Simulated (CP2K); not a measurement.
**Li₂S: 6 runs along one coordinate**

System: Li₂S (Fm-3m, 3 atoms in the cell).
Method: Kohn-Sham DFT of a periodic cell, PBE, GTH-PBE with UZH-TZVP basis, no spin polarisation (CP2K 2026.2).

The 6 runs differ only in the geometry, by an even scaling of the cell at fixed fractional positions. The structure derives from an entry of the Crystallography Open Database.

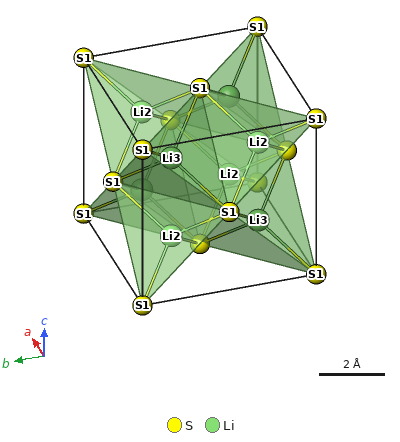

Figure 1. The structure of run 4 (polyhedral view of the cell 4 times as large as that of the calculation, set on its symmetry axes, seen at an oblique angle; polyhedra are completed across the faces of the cell; atoms are numbered from 1 in the order of the input).

### Input of run 4
```
&GLOBAL
  PROJECT li2s_eos
  RUN_TYPE ENERGY_FORCE
  PRINT_LEVEL LOW
&END GLOBAL
&FORCE_EVAL
  METHOD QS
  STRESS_TENSOR ANALYTICAL
  &DFT
    BASIS_SET_FILE_NAME BASIS_MOLOPT_UZH
    POTENTIAL_FILE_NAME POTENTIAL_UZH
    WFN_RESTART_FILE_NAME previous-RESTART.kp
    &MGRID
      CUTOFF 450
      REL_CUTOFF 60
      NGRIDS 5
    &END MGRID
    &QS
      METHOD GPW
      EPS_DEFAULT 1.0E-10
    &END QS
    &KPOINTS
      SCHEME MONKHORST-PACK 8 8 8
      GAMMA_CENTERED T
      SYMMETRY T
      SYMMETRY_BACKEND SPGLIB
    &END KPOINTS
    &SCF
      SCF_GUESS RESTART
      EPS_SCF 1.0E-6
      MAX_SCF 100
      ADDED_MOS 12
      CHOLESKY OFF
      EPS_EIGVAL 1.0E-7
      &DIAGONALIZATION ON
        ALGORITHM STANDARD
      &END DIAGONALIZATION
      &MIXING ON
        METHOD BROYDEN_MIXING
        ALPHA 0.4
        BETA 1.5
        NBUFFER 8
      &END MIXING
      &SMEAR ON
        METHOD FERMI_DIRAC
        ELECTRONIC_TEMPERATURE [K] 580.226
      &END SMEAR
    &END SCF
    &XC
      &XC_FUNCTIONAL
        &GGA_X_PBE
        &END GGA_X_PBE
        &GGA_C_PBE
        &END GGA_C_PBE
      &END XC_FUNCTIONAL
    &END XC
    &PRINT
      &KPOINTS ON
      &END KPOINTS
      &MULLIKEN ON
      &END MULLIKEN
      &MO ON
        ENERGIES T
        OCCUPATION_NUMBERS T
        &EACH
          QS_SCF 0
        &END EACH
        ADD_LAST NUMERIC
      &END MO
    &END PRINT
  &END DFT
  &SUBSYS
    &CELL
      A 4.0493718538 0.0000000000 0.0000000000
      B 2.0246859269 3.5068588948 0.0000000000
      C 2.0246859269 1.1689529649 3.3062982735
      PERIODIC XYZ
    &END CELL
    &COORD
      S   0.0000000000 0.0000000000 0.0000000000
      Li  6.0740577807 3.5068588948 2.4797237051
      Li  2.0246859269 1.1689529649 0.8265745684
    &END COORD
    &KIND S
      BASIS_SET TZVP-MOLOPT-PBE-GTH-q6
      POTENTIAL GTH-PBE-q6
    &END KIND
    &KIND Li
      BASIS_SET TZVP-MOLOPT-PBE-GTH-q3
      POTENTIAL GTH-PBE-q3
    &END KIND
    &PRINT
      &ATOMIC_COORDINATES ON
      &END ATOMIC_COORDINATES
      &CELL ON
      &END CELL
    &END PRINT
  &END SUBSYS
  &PRINT
    &FORCES ON
    &END FORCES
    &STRESS_TENSOR ON
    &END STRESS_TENSOR
  &END PRINT
&END FORCE_EVAL
```

Command:
```bash
OMP_NUM_THREADS=1 cp2k.psmp -i li2s_eos.inp -o li2s_eos.out
```

Run 2 differs from it as follows:
```diff
-      A 4.0493718538 0.0000000000 0.0000000000
-      B 2.0246859269 3.5068588948 0.0000000000
-      C 2.0246859269 1.1689529649 3.3062982735
+      A 3.9683625908 0.0000000000 0.0000000000
+      B 1.9841812954 3.4367028151 0.0000000000
+      C 1.9841812954 1.1455676050 3.2401544873
-      Li  6.0740577807 3.5068588948 2.4797237051
-      Li  2.0246859269 1.1689529649 0.8265745684
+      Li  5.9525438862 3.4367028151 2.4301158655
+      Li  1.9841812954 1.1455676050 0.8100386218
```

### Results, with one run withheld

| run | volume per atom (Å³) | free energy per atom, from the lowest run given (meV) | pressure (GPa) | gap on the mesh (eV) |
| --- | --- | --- | --- | --- |
| 1 | 14.423 | 11.74 | 3.52 | 3.70 |
| 2 | 14.730 | ? | ? | ? |
| 3 | 15.037 | 2.29 | 1.47 | 3.73 |
| 4 | 15.650 | 0.00 | −0.21 | 3.76 |
| 5 | 15.957 | 1.12 | −0.94 | 3.77 |
| 6 | 16.264 | 3.57 | −1.60 | 3.78 |

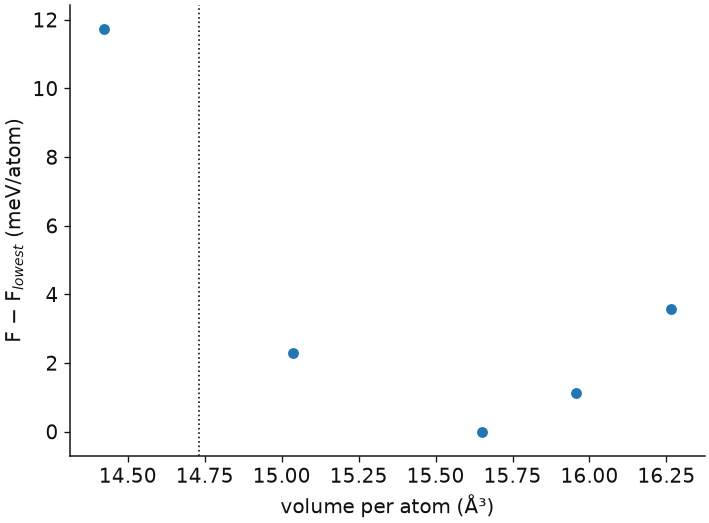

Figure 2. Free energy per atom of the runs given; the dotted line marks run 2.

Estimate the energy of run 2 from the others.

A cubic polynomial in V^(−2/3) (the Birch–Murnaghan form), fitted to the 5 runs given, misses them by under 0.01 meV per atom. With x = V^(−2/3) − 0.16126 Å⁻², it reads F = 0.06133 + 285.28 x + 1.6899e+05 x² + 8839.2 x³ (meV per atom). At run 2 it gives 6.03 meV per atom, and the run itself gives 6.04. The slope of the fit gives a pressure −dF/dV of 2.45 GPa there, and the run prints 2.44 GPa. The fit has its minimum at 15.564 Å³ per atom, where V d²F/dV² gives 39.8 GPa: the bulk modulus at this level, since symmetry fixes the shape and the positions. The gap on the mesh goes, without turning, from 3.70 eV in run 1 to 3.78 eV in run 6; run 2 has 3.72 eV. These are gaps of this functional on this mesh, which can miss the band edges; they aren't the measured gap.

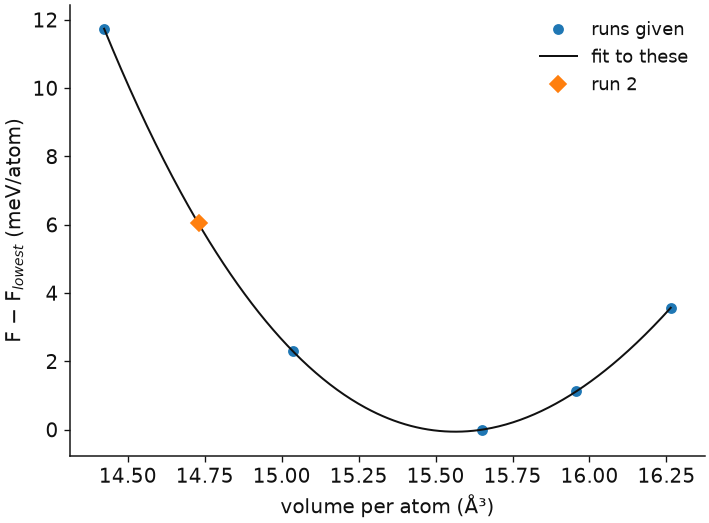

Figure 3. The fit and the withheld run.

### Some lines of the output (run 2)
```
[...]
 MO| E(Fermi):            0.106081 a.u.          2.886623 eV
 MO| Band gap:            0.242506 a.u.          6.598915 eV
 MO| Band gap:            0.243403 a.u.          6.623340 eV
 MO| Band gap:            0.222672 a.u.          6.059221 eV
 MO| Band gap:            0.198619 a.u.          5.404690 eV
 MO| Band gap:            0.204424 a.u.          5.562655 eV
 MO| Band gap:            0.231624 a.u.          6.302812 eV
 MO| Band gap:            0.252947 a.u.          6.883033 eV
 MO| Band gap:            0.263715 a.u.          7.176052 eV
 MO| Band gap:            0.233864 a.u.          6.363764 eV
 MO| Band gap:            0.227281 a.u.          6.184640 eV
 MO| Band gap:            0.256032 a.u.          6.966983 eV
 MO| Band gap:            0.275093 a.u.          7.485658 eV
 MO| Band gap:            0.258619 a.u.          7.037379 eV
```

Run times: 6 timed runs behind this (PBE single point; inputs of 3 atoms) needed 19 to 26 s of wall time each (median 23 s), on one thread of Arm Neoverse V1. The hosts were shared, so the times are rough.
